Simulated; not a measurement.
**AlGa$_{3}$N$_{4}$: density, localisation and related maps**

```cif
data_structure
_symmetry_space_group_name_H-M 'P 1'
_symmetry_Int_Tables_number 1
_cell_length_a 20.5694
_cell_length_b 3.1650
_cell_length_c 5.4785
_cell_angle_alpha 90.000
_cell_angle_beta 90.036
_cell_angle_gamma 90.000
_cell_volume 356.66
loop_
_atom_site_label
_atom_site_type_symbol
_atom_site_fract_x
_atom_site_fract_y
_atom_site_fract_z
_atom_site_occupancy
Al1 Al 0.42283 0.50000 0.66736 1
Al2 Al 0.92283 0.00000 0.66736 1
Al3 Al 0.17283 0.50000 0.66736 1
Al4 Al 0.67283 0.00000 0.66736 1
Ga1 Ga 0.04745 0.50000 0.33492 1
Ga2 Ga 0.54745 0.00000 0.33492 1
Ga3 Ga 0.29745 0.50000 0.33492 1
Ga4 Ga 0.79745 0.00000 0.33492 1
Ga5 Ga 0.54743 0.50000 0.83156 1
Ga6 Ga 0.04743 0.00000 0.83156 1
Ga7 Ga 0.79743 0.50000 0.83156 1
Ga8 Ga 0.29743 0.00000 0.83156 1
Ga9 Ga 0.67264 0.50000 0.16618 1
Ga10 Ga 0.17264 0.00000 0.16618 1
Ga11 Ga 0.92264 0.50000 0.16618 1
Ga12 Ga 0.42264 0.00000 0.16618 1
N1 N 0.45259 0.50000 0.34010 1
N2 N 0.95259 0.00000 0.34010 1
N3 N 0.20259 0.50000 0.34010 1
N4 N 0.70259 0.00000 0.34010 1
N5 N 0.95209 0.50000 0.82638 1
N6 N 0.45209 0.00000 0.82638 1
N7 N 0.70209 0.50000 0.82638 1
N8 N 0.20209 0.00000 0.82638 1
N9 N 0.57779 0.50000 0.16622 1
N10 N 0.07779 0.00000 0.16622 1
N11 N 0.82779 0.50000 0.16622 1
N12 N 0.32779 0.00000 0.16622 1
N13 N 0.08048 0.50000 0.66730 1
N14 N 0.58048 0.00000 0.66730 1
N15 N 0.33048 0.50000 0.66730 1
N16 N 0.83048 0.00000 0.66730 1
```

Space group Cm; a cell that goes back to a database of computed crystals (as listed there, or changed since), not necessarily the ambient phase; not relaxed (largest force 0.8 eV/Å).

These are results of an electronic-structure code, DFT PBEsol, scalar-relativistic, plane waves, PAW, not measurements.

The density is the valence pseudo-density of a PAW calculation; it isn't the true density close to the nuclei.

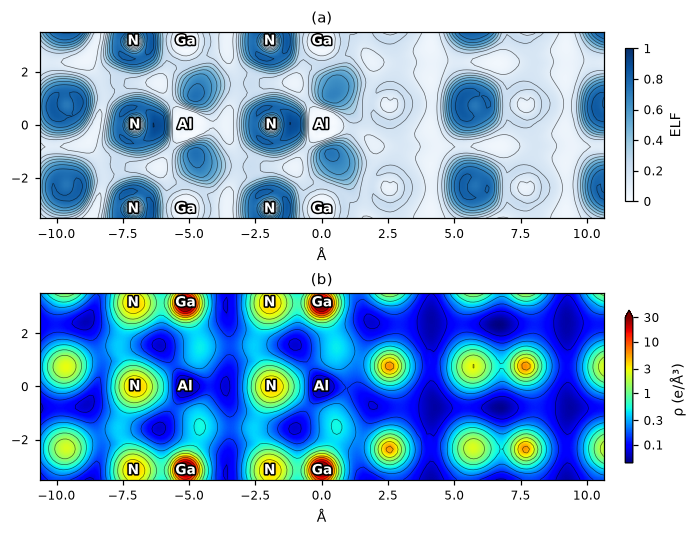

Figure 1. (a) ELF; (b) valence charge density (pseudo) on the (011̄) plane of the conventional cell.

### What does the map show?

- The section cuts through Al, Ga and N sites.
- Atoms just off the plane (Ga, 0.4 Å away and N, 0.4 Å away) can leave unmarked features too.
- Al–N (1.90 Å): ρ at the midpoint is about 0.68 e/Å³; the ELF peaks at about 0.90 between the atoms (a polar covalent bond).
- Ga–N (1.95 Å): ρ is about 0.74 e/Å³ halfway; the ELF peaks at about 0.85 in the valence shell of N, 0.7 Å from its nucleus, and is about 0.50 at the midpoint.
- Between the atoms the lowest density in this plane is 0.04 e/Å³.

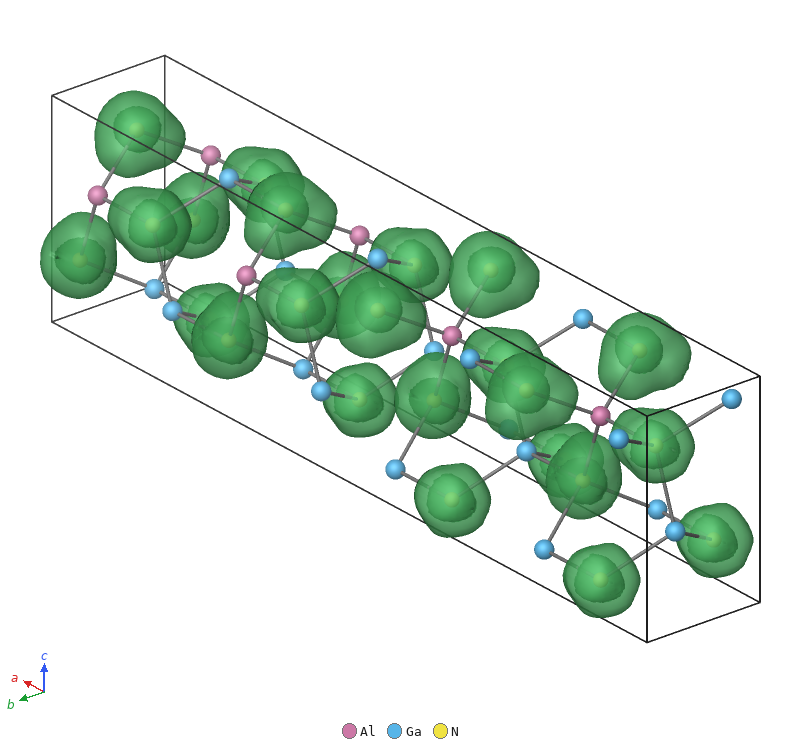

Figure 2. Isosurface of the ELF at 0.75 (green), seen at an oblique angle. Core shells and regions of very low density are left out. Sticks mark near contacts.

### What do the ELF domains correspond to?

The surface consists of twelve regions on N in which the atom's valence shell and bonds are merged and four regions wrapped around N (the valence shell of each), counted in one cell of 32 atoms. Any copies at cell faces, edges or corners count once.


Al–N (1.89 Å): the ELF peaks at about 0.90 between the atoms (a polar covalent bond). Ga–N (1.94 Å): the ELF peaks at about 0.85 in the valence shell of N, 0.7 Å from its nucleus, and is about 0.50 at the midpoint.

### Metal or insulator at this level of theory?

It is gapped, with a Kohn–Sham gap of 1.7 eV on the k-point mesh (the band edges may lie off the mesh, which would make the gap smaller).

The PBEsol single point behind this (16 atoms in its input) took 76 s (wall time) on 2 threads of Arm Neoverse V2, with a peak memory of 0.85 GiB. Command: `dft run input.yaml --threads 2 --pin off --max-ram 5120MiB --backend cpu --events-out ev --progress --plain --runs-dir out`. The host was shared with other jobs. The program was a development build.
